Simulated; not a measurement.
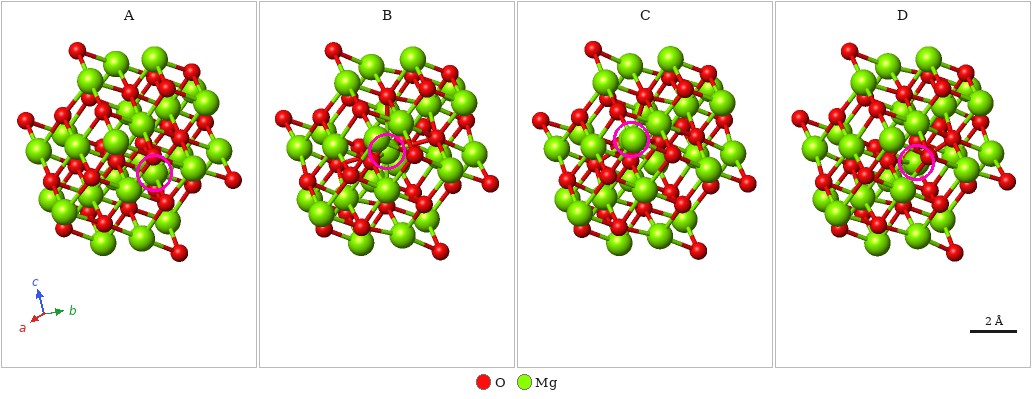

4 geometries from a converged minimum-energy path of a defect cell of composition Mg7O8 with a Mg vacancy (15 atoms in the cell), shuffled. Style: ball-and-stick. Shown: the atoms within 5.1 Å of the middle of the path, slightly off an axis. The moving atom is ringed, with any periodic copies. Bonds to atoms that aren't drawn are left out.

Level of theory: DFT, PAW plane waves, PBE. Settings: plane-wave cutoff 420 eV; k-point mesh 3 × 3 × 3; Fermi-Dirac smearing 0.1 eV; 3 movable images; climbing image; force threshold 0.1 eV/Å; iteration limit 40.

Which frame is the top of the path?

Answer. B. In order along the path, whose images run from 0 to 4: A (image 0, 0.00 eV), D (image 1, +0.74 eV), B (image 2, +1.75 eV), C (image 3, +0.75 eV). It is a vacancy jump: a nearby atom moves into the empty site and leaves its own site empty. A Mg atom travels furthest, 3.02 Å from end to end, along [0 −1 1], on a straight line. At the highest image its nearest neighbour (O) is 1.80 Å away, against 2.14 Å at the start, and the surrounding atoms stand up to 0.22 Å off the mean of their end positions.

Limits of the set-up: the periodic images lie only 6.1 Å apart, so the values are limited by the cell's size.

Timing: the run behind this (15 atoms in its input) took 68 s (wall time) on 4 threads of Intel Xeon Platinum 8488C (Sapphire Rapids). The command was `dft run input.yaml --threads 4 --pin off --max-ram 8192MiB --backend cpu --events-out ev --progress --plain --runs-dir out`. The host was shared with other jobs. The program was a development build.
